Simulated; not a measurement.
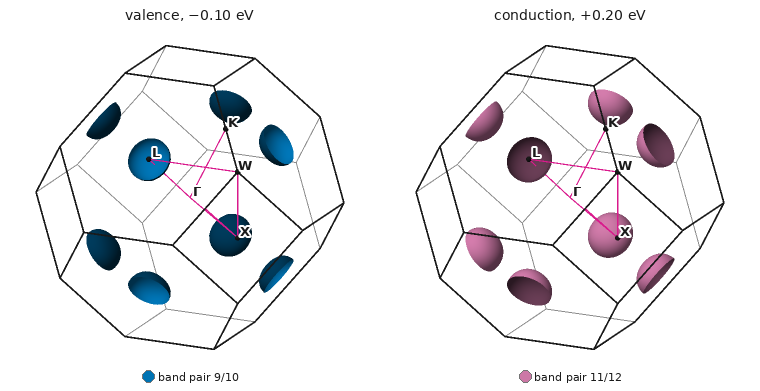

CsH (Fm-3m): constant-energy surfaces at both band edges (energies from each edge).

Computed with an electronic-structure code, DFT PBE, spin-orbit coupling, plane waves, PAW; levels and slopes on a dense k mesh at the converged density. Non-magnetic. With an inversion centre and no moment every band is doubly degenerate; a pair is shown and named once. The levels come from a k mesh of 28×28×28 points. Cell and positions as given, without relaxation.

Masses come from a second pass at points close to the extrema; at the energies drawn a band may no longer be parabolic.

What kind of gap has this crystal, and what size does the calculation give?

Answer. The gap is direct, 2.33 eV at this level of theory, which underestimates gaps and can reorder valleys that lie close.

Give the valleys and their effective masses.

Answer. Valence band (extrema up to 0.10 eV from the edge): four equivalent maxima at L, principal masses 0.52, 0.90 and 0.90 mₑ. Band pair 9/10 forms the valence edge.
Conduction band (extrema up to 0.20 eV from the edge): four equivalent minima at L, principal masses 0.39, 0.51 and 0.51 mₑ. Band pair 11/12 forms the conduction edge.

Cost: 2.5 min on 1 thread of Arm Neoverse V2 (shared host), peak memory 1 GiB.
